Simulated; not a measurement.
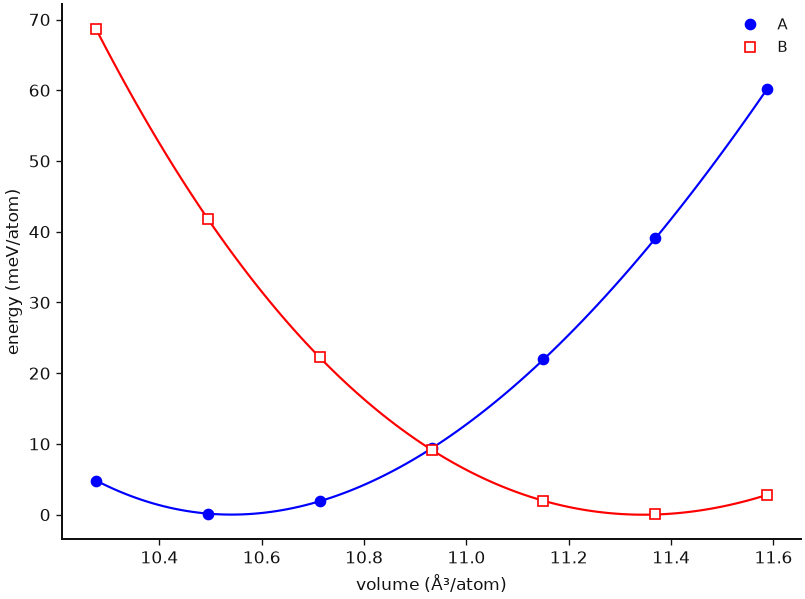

The figure compares two calculations of the energy against volume, each curve from its own zero. The first is for AlNi₃, space group Pm-3m (No. 221).

The cell holds 4 atoms.

Method: plane-wave DFT, collinear spins; energies at scaled volumes of the given cell, shape and fractions fixed, counted from the fit's minimum, third-order Birch-Murnaghan fit. Level: PBE, collinear spin.

```json
{"setting": "k mesh", "value": "8×8×8"}
{"setting": "occupations", "value": "Fermi–Dirac"}
{"setting": "smearing width", "value": "0.05 eV"}
{"setting": "potentials", "value": "built-in PAW"}
{"setting": "wave cutoff", "value": "420 eV"}
{"setting": "density cutoff", "value": "1680 eV"}
```

In the second, the level changes from PBE to LDA.

### Which of A and B is the second calculation, and what did the change do?

A. The equilibrium volume falls from 11.35 to 10.54 Å³/atom (−7.1 %) and the bulk modulus rises from 182 to 221 GPa (+21 %). As usual, the local density approximation binds more tightly than this gradient-corrected functional.

V0 and the bulk modulus come from third-order Birch–Murnaghan fits.

Time and hardware: 16 timed runs behind this (inputs of 4 atoms) took 5.8 to 55 s of wall time each (median 7.8 s), on 1 to 2 threads of AMD EPYC 7R43 (Zen 3) or Intel Xeon at 2.3 GHz. The hosts were shared with other jobs. The program was a development build.
